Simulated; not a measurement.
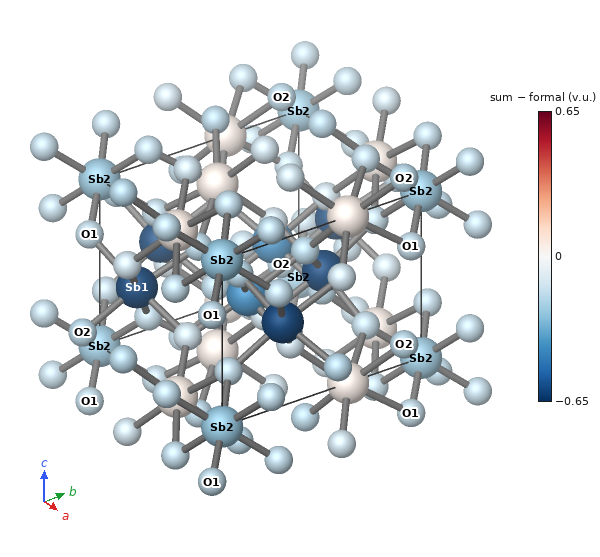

Atoms of MnSb₂O₆ (P321) coloured by their computed bond-valence sum less the size of their formal valence (view slightly off an axis).

Bond valence s = exp((R0 − d)/b), R0 fitted to published crystal structures with b = 0.37 Å; R0 in Å: Mn2+–O 1.783; Sb5+–O 1.916.

Source of the atomic positions: the end point of a relaxation with DFT PBE, scalar-relativistic, plane waves, PAW.

```xyz
27
Lattice="8.9480 0.0000 0.0000 -4.4740 7.7492 0.0000 0.0000 0.0000 4.7703" Properties=species:S:1:pos:R:3 pbc="T T T"
Mn    5.6628    0.0000    0.0000
Mn   -2.8314    4.9041    0.0000
Mn    1.6426    2.8451    0.0000
Sb    2.7284    0.0000    2.3852
Sb   -1.3642    2.3629    2.3852
Sb    3.1098    5.3863    2.3852
Sb    0.0000    0.0000    0.0000
Sb    0.0000    5.1661    2.4285
Sb    4.4740    2.5831    2.3419
O    -3.0535    6.8731    3.6515
O     0.0484    1.6682    3.6515
O     3.0050    6.9570    3.6515
O     7.4790    0.7922    1.1189
O     1.4205    0.8760    1.1189
O     4.5224    6.0809    1.1189
O    -1.4845    6.0267    1.3376
O    -0.0031    3.4501    1.3376
O     1.4876    6.0214    1.3376
O     5.9616    1.7277    3.4327
O     2.9894    1.7224    3.4327
O     4.4709    4.2990    3.4327
O     1.5845    4.5378    3.4973
O    -0.2481    6.8524    3.4973
O    -1.3363    4.1081    3.4973
O     3.1377    3.6411    1.2730
O     6.0584    3.2113    1.2730
O     4.2258    0.8967    1.2730
```

Site labels: Mn1 at 0.633, 0.000, 0.000; Sb1 at 0.305, 0.000, 0.500; Sb2 at 0.000, 0.000, 0.000; Sb3 at 0.333, 0.667, 0.509; O1 at 0.102, 0.887, 0.765; O2 at 0.223, 0.778, 0.280; O3 at 0.470, 0.586, 0.733.

> Which site departs most from its formal valence?

Sb1, whose sum is 4.38 against 5: it is underbonded, its bonds being long for the ion.

> Give the sums of all sites.

```json
{"site": "Mn1", "x, y, z": "0.633, 0.000, 0.000", "formal valence": "+2", "bond-valence sum": "2.05", "difference": "0.05"}
{"site": "Sb1", "x, y, z": "0.305, 0.000, 0.500", "formal valence": "+5", "bond-valence sum": "4.38", "difference": "-0.62"}
{"site": "Sb2", "x, y, z": "0.000, 0.000, 0.000", "formal valence": "+5", "bond-valence sum": "4.74", "difference": "-0.26"}
{"site": "Sb3", "x, y, z": "0.333, 0.667, 0.509", "formal valence": "+5", "bond-valence sum": "4.57", "difference": "-0.43"}
{"site": "O1", "x, y, z": "0.102, 0.887, 0.765", "formal valence": "−2", "bond-valence sum": "1.84", "difference": "-0.16"}
{"site": "O2", "x, y, z": "0.223, 0.778, 0.280", "formal valence": "−2", "bond-valence sum": "1.82", "difference": "-0.18"}
{"site": "O3", "x, y, z": "0.470, 0.586, 0.733", "formal valence": "−2", "bond-valence sum": "1.87", "difference": "-0.13"}
```

> Is the structure strained by this measure?

The global instability index (root mean square of the differences over all atoms) is 0.28 v.u.: above 0.2, which by the usual rule of thumb marks a strained structure. Cells relaxed with PBE tend to have slightly long bonds, which lowers the sums.

Cost: the PBE cell relaxation behind this (27 atoms in its input) took 8.7 min on 4 threads of Intel Xeon 6975P-C (Granite Rapids), with a peak memory of 3.6 GiB. Launch command: `dft run input.yaml --threads 4 --pin off --max-ram 10240MiB --backend cpu --events-out ev --progress --plain --runs-dir out`. The host was shared, so the time is rough. The program was a development build.
